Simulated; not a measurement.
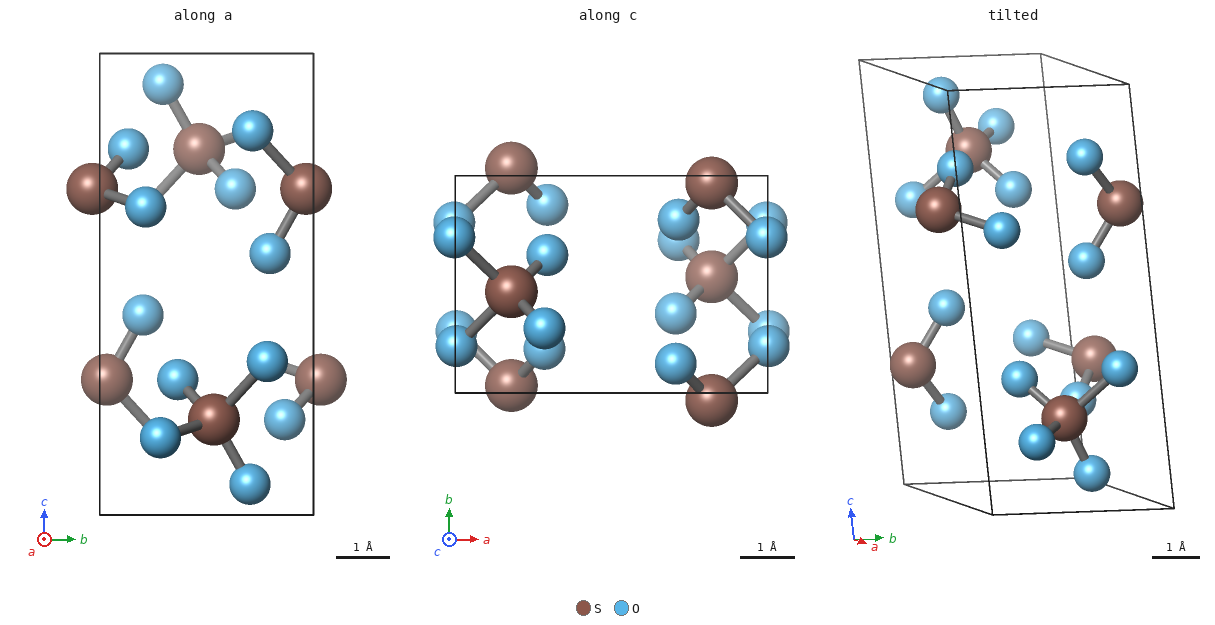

An orthographic ball-and-stick view of the structure, along the a axis, along the c axis and slightly off an axis. The conventional unit cell is outlined; an atom on or near a face, edge or corner is repeated at each equivalent position.

Find the formula by counting the atoms in the cell.

Answer. SO3. The cell holds 4 S, 12 O, counting shared atoms by their share.

What kind of lattice is this?

Answer. Primitive monoclinic.

Which of the 230 space groups is it?

Answer. P2_1/c (No. 14), with S on 4e, O on 4e, O on 4e and O on 4e.

Describe the connectivity.

Answer. The bonds build SO3 chains along [010].

The structure comes from a structure as deposited in the Crystallography Open Database. The atoms were relaxed in a fixed cell with DFT, PBE, plane-wave PAW, scalar-relativistic.

Time and hardware: the run behind this (16 atoms in its input) took 34 s of wall time on one thread of Intel Xeon 6975P-C (Granite Rapids). The host was shared with other jobs. The program was a development build.
